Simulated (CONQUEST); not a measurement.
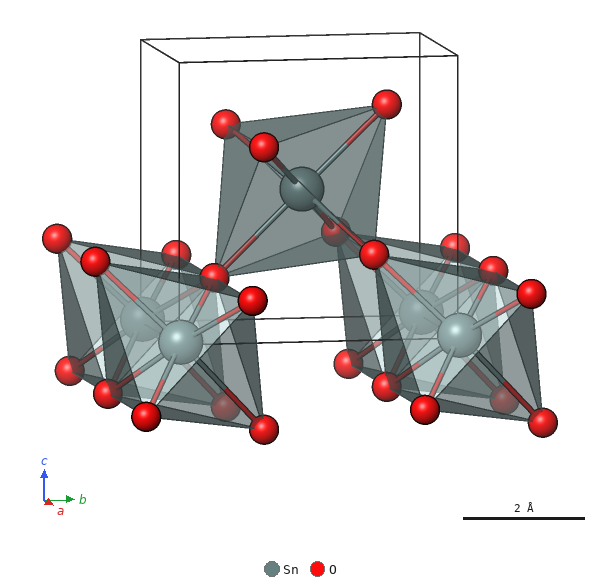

**Figure 1.** The input geometry (polyhedral view of the cell of the calculation, seen slightly off an axis; polyhedra are completed across the faces of the cell).

## Converge calculation of SnO$_{2}$

The run: converge calculation of SnO$_{2}$ (6 atoms in the cell). Method and program: Kohn-Sham DFT of a periodic cell, PBE, PseudoDojo NC PBE, no spin polarisation (CONQUEST 1.3).

The structure derives from an entry of the Crystallography Open Database. It belongs to a series of runs on one base structure; here: multisite_range = 4.

**Input file**
```
IO.Title SnO2
IO.Coordinates coords.dat
IO.FractionalAtomicCoords T
IO.Iprint 2
IO.Iprint_init 1
General.NumberOfSpecies 2
General.PseudopotentialType hamann
AtomMove.TypeOfRun static
AtomMove.FullStress T
Grid.GridCutoff 150
DM.SolutionMethod diagon
Diag.MPMesh T
Diag.GammaCentred T
Diag.MPMeshX 6
Diag.MPMeshY 4
Diag.MPMeshZ 4
Diag.kT 0.00183747
minE.SCTolerance 1e-6
Basis.MultisiteSF T
Multisite.LFD T
Multisite.Smear T
SC.MaxIters 100
IO.AtomChargeOutput T
%block ChemicalSpeciesLabel
1 118.710 Sn
2 16.000 O
%endblock
%block Sn
Atom.NumberOfSupports 9
Atom.MultisiteRange 4
Atom.LFDRange 4
%endblock
%block O
Atom.NumberOfSupports 4
Atom.MultisiteRange 4
Atom.LFDRange 4
%endblock
```

Machine: 1 thread of AMD EPYC (Zen 3), 24 GiB of memory available, shared host.

Launch command:
```bash
OMP_NUM_THREADS=1 Conquest
```

**Log**
```
Simulation cell dimensions:     6.0216 a0 x     8.9535 a0 x     8.9535 a0

      Atomic coordinates (a0)
         Atom         X         Y         Z  Species
            1    2.9955    4.5619    4.4646        1
            2    6.0109    0.0550    0.0874        1
            3    3.0442    1.7433    1.7242        2
            4    0.0206    6.2605    2.7101        2
            5    3.0702    7.2729    7.0906        2
            6    5.9471    2.7442    6.1918        2

         Monkhorst-Pack mesh:   6 x   4 x   4 gamma-centred
        This calculation includes non-local pseudopotentials,
         with a maximum core radius of      7.58370955

    Job title: SnO2
    Job to be run: static calculation

    Ground state search:
      Support functions represented with PAO basis
      Multi-site SFs used with local filter diagonalisation
      Non-spin-polarised electrons
      Solving for the K matrix using diagonalisation
      Using Fermi-Dirac smearing

    Integration grid size:     36 x   60 x   60

    Integration grid spacing:  0.167 a0 x 0.149 a0 x 0.149 a0

    Number of species:  2
    --------------------------------------------------------
    |   #  mass (au)  Charge (e)  SF Rad (a0)  NSF  Label  |
    --------------------------------------------------------
    |   1    118.710      14.000       11.584    9  Sn     |
    |   2     16.000       6.000        8.914    4  O      |
    --------------------------------------------------------

          PAOs are contracted to multi-site support functions
          SCF tolerance:                 0.00000100
          SCF iterations:               100

    The functional used will be GGA PBE96

           radial cut-off to be used is taken to be max PAO cut-off radius for this species:    7.583710

           greatest ang. mom. for making density from PAOs:  2

           radial cut-off to be used is taken to be max PAO cut-off radius for this species:    4.914330

           greatest ang. mom. for making density from PAOs:  2
    Minimum blocs/proc is     2025. Maximum blocs/proc is     2025
    set_atom_dens: In set_atomic_density, electrons :      52.000000000000
 matrix_size & matrix_size_padH =           34          34
    Init_SFcoeff: Time for making initial multi-site SF coeffficients:          16.76730000 ms

    Screened ion int: energy:    -170.136737964418 Ha

    new_SC_potl: Starting.  Tolerance:  0.10000E-05

    PulayMixSC: Starting Pulay mixing, A_up =  0.500 A_dn =  0.500
    PulayMixSC: Spin non-polarised calculation.
    Init_SFcoeff: Time for making initial multi-site SF coeffficients:          15.28390000 ms
          Harris-Foulkes Energy            :      -223.832793724893008 Ha
          (TS=0 as O(N) or entropic contribution is negligible)
          DFT Total Energy                 :      -223.265415950703215 Ha
          Total number of electrons        :        51.999999999998863
    PulayMixSC: Pulay iteration     1 residual:              0.71767E-02
    Init_SFcoeff: Time for making initial multi-site SF coeffficients:          15.33646900 ms
          Harris-Foulkes Energy            :      -223.533119899469369 Ha
          GroundState Energy (E-(1/2)TS)   :      -223.533129935894749 Ha
          Free Energy (E-TS)               :      -223.533139972320129 Ha
          DFT Total Energy                 :      -223.469386418472766 Ha
          Total number of electrons        :        52.000012541597563
    PulayMixSC: Pulay iteration     2 residual:              0.31533E-02
    Init_SFcoeff: Time for making initial multi-site SF coeffficients:          15.21423900 ms
          Harris-Foulkes Energy            :      -223.540057838149949 Ha
          GroundState Energy (E-(1/2)TS)   :      -223.540057880066399 Ha
          Free Energy (E-TS)               :      -223.540057921982850 Ha
          DFT Total Energy                 :      -223.538168119577279 Ha
          Total number of electrons        :        52.000018857248747
    PulayMixSC: Pulay iteration     3 residual:              0.84002E-03
    Init_SFcoeff: Time for making initial multi-site SF coeffficients:          15.26077900 ms
          Harris-Foulkes Energy            :      -223.537870800413458 Ha
          GroundState Energy (E-(1/2)TS)   :      -223.537871324998576 Ha
          Free Energy (E-TS)               :      -223.537871849583695 Ha
          DFT Total Energy                 :      -223.534560910168892 Ha
          Total number of electrons        :        52.000026196210236
    PulayMixSC: Pulay iteration     4 residual:              0.51748E-03
    Init_SFcoeff: Time for making initial multi-site SF coeffficients:          15.38896900 ms
          Harris-Foulkes Energy            :      -223.539386600386706 Ha
          GroundState Energy (E-(1/2)TS)   :      -223.539386776062827 Ha
          Free Energy (E-TS)               :      -223.539386951738976 Ha
          DFT Total Energy                 :      -223.539349285339171 Ha
          Total number of electrons        :        52.000027787522349
    PulayMixSC: Pulay iteration     5 residual:              0.56405E-04
    Init_SFcoeff: Time for making initial multi-site SF coeffficients:          15.35217900 ms
          Harris-Foulkes Energy            :      -223.539269180705190 Ha
          GroundState Energy (E-(1/2)TS)   :      -223.539269325641271 Ha
          Free Energy (E-TS)               :      -223.539269470577381 Ha
          DFT Total Energy                 :      -223.539254680171439 Ha
          Total number of electrons        :        52.000029037130290
    PulayMixSC: Pulay iteration     6 residual:              0.35223E-04
    Init_SFcoeff: Time for making initial multi-site SF coeffficients:          15.43926000 ms
          Harris-Foulkes Energy            :      -223.539318300864522 Ha
          GroundState Energy (E-(1/2)TS)   :      -223.539318453888797 Ha
          Free Energy (E-TS)               :      -223.539318606913071 Ha
          DFT Total Energy                 :      -223.539315096787959 Ha
          Total number of electrons        :        52.000029333918462
    PulayMixSC: Pulay iteration     7 residual:              0.16577E-04
    Init_SFcoeff: Time for making initial multi-site SF coeffficients:          15.27383900 ms
          Harris-Foulkes Energy            :      -223.539232504268966 Ha
          GroundState Energy (E-(1/2)TS)   :      -223.539232655191341 Ha
          Free Energy (E-TS)               :      -223.539232806113716 Ha
          DFT Total Energy                 :      -223.539232475418544 Ha
          Total number of electrons        :        52.000028581191451
    PulayMixSC: Pulay iteration     8 residual:              0.28010E-05
    Init_SFcoeff: Time for making initial multi-site SF coeffficients:          15.30501900 ms
          Harris-Foulkes Energy            :      -223.539259263122773 Ha
          GroundState Energy (E-(1/2)TS)   :      -223.539259413473872 Ha
          Free Energy (E-TS)               :      -223.539259563824970 Ha
          DFT Total Energy                 :      -223.539259256844332 Ha
          Total number of electrons        :        52.000027751030125
    PulayMixSC: Pulay iteration     9 residual:              0.98746E-06
    PulayMixSC: Reached SCF tolerance of  0.98746E-06 after      9 iterations
      | Number of electrons      =        52.000028
      |* band energy as 2Tr[K.H] =       -36.284845289005091 Ha
      |  screened ion-ion energy =      -170.136737964418217 Ha
      |  Ha correction           =        -0.224095562715150 Ha
      |  XC correction           =       -16.893613487298630 Ha
      | GS Energy as E-(1/2)TS   =      -223.539259413473872 Ha
      | Free Energy as E-TS      =      -223.539259563824970 Ha
      |* Harris-Foulkes energy   =      -223.539259263122773 Ha
      |* DFT total energy        =      -223.539259256844332 Ha
      |  estimated accuracy      =        -0.000000006278441 Ha

    force: Forces on atoms (Ha/a0)
    force:  Atom   X              Y              Z
    force:     1  -0.0035398163  -0.0136315723   0.0067993817
    force:     2  -0.0035296076  -0.0050882666  -0.0326051525
    force:     3  -0.0094077229   0.0085077203   0.0063647244
    force:     4  -0.0011337580  -0.0056564543  -0.0035814380
    force:     5   0.0043274059   0.0188287737   0.0229310275
    force:     6   0.0137591419  -0.0024052900   0.0001425948

    force: Maximum force :        0.03260515(Ha/a0) on atom         2 in z direction
    force: Force Residual:        0.02116495 Ha/a0
    force: Total stress:        -21.72537804     2.19449063     0.42522935 GPa
                             2.24291592   -17.89443156    -0.85249717
                             0.40145573    -0.95803461   -16.77079839
    force: Average pressure:     18.79686933 GPa

    force: Finished force
    get_E_and_F: Change in energy during last step of electronic optimisation: -0.26759E-04

    BIBLIOGRAPHY: Please consider citing the following references in the conquest.bib file

    CONQUEST:         Bowler2002pt, Miyazaki2004, Nakata2020
    Basis:            Bowler2019, Nakata2014, Nakata2015
    DM:               Bowler:2006xr
    Pseudopotentials: Hamann2013, Bowler2019
    XC functional:    Perdew1996
```

**File coords.dat**
```
    6.0216122961     0.0000000000     0.0000000000
    0.0000000000     8.9535223785     0.0000000000
    0.0000000000     0.0000000000     8.9535223785
6
  0.4974570000   0.5095060000   0.4986440000 1 T T T
  0.9982250000   0.0061470000   0.0097630000 1 T T T
  0.5055470000   0.1947060000   0.1925760000 2 T T T
  0.0034190000   0.6992190000   0.3026870000 2 T T T
  0.5098610000   0.8122900000   0.7919310000 2 T T T
  0.9876300000   0.3064930000   0.6915480000 2 T T T
```

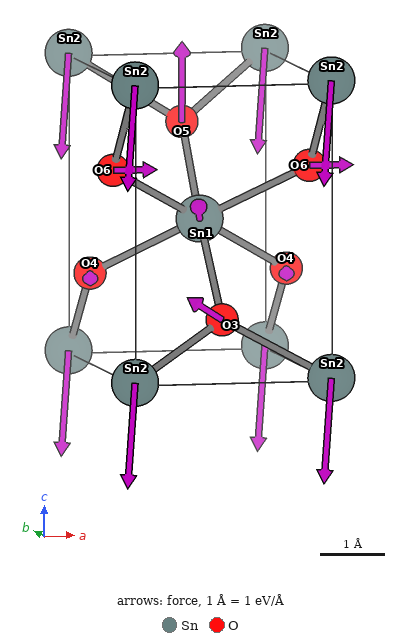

**Figure 2.** Forces on the atoms as pink arrows (ball-and-stick view of the cell of the calculation, seen slightly off an axis; atoms are numbered from 1 in the order of the input). The largest act on Sn2 (1.71 eV/Å); O5 (1.54 eV/Å); Sn1 (0.80 eV/Å); O3 (0.73 eV/Å), among others. The geometry is not a stationary point of this energy.

**Results in brief**

```csv
quantity,value
outcome,converged
space group (tolerance 0.01 Å),P1 (1)
electrons treated,52
free energy,−6082.8131 eV
Fermi energy of the self-consistent step,−6.278 eV
gap on the k-point mesh,0.77 eV
pressure,18.80 GPa
largest force (length of the vector),1.707 eV/Å
wall time,78 s
peak memory,1.1 GiB
```

**Remarks**

The cell is under a pressure of 18.8 GPa at this level, so it is not at its equilibrium volume.
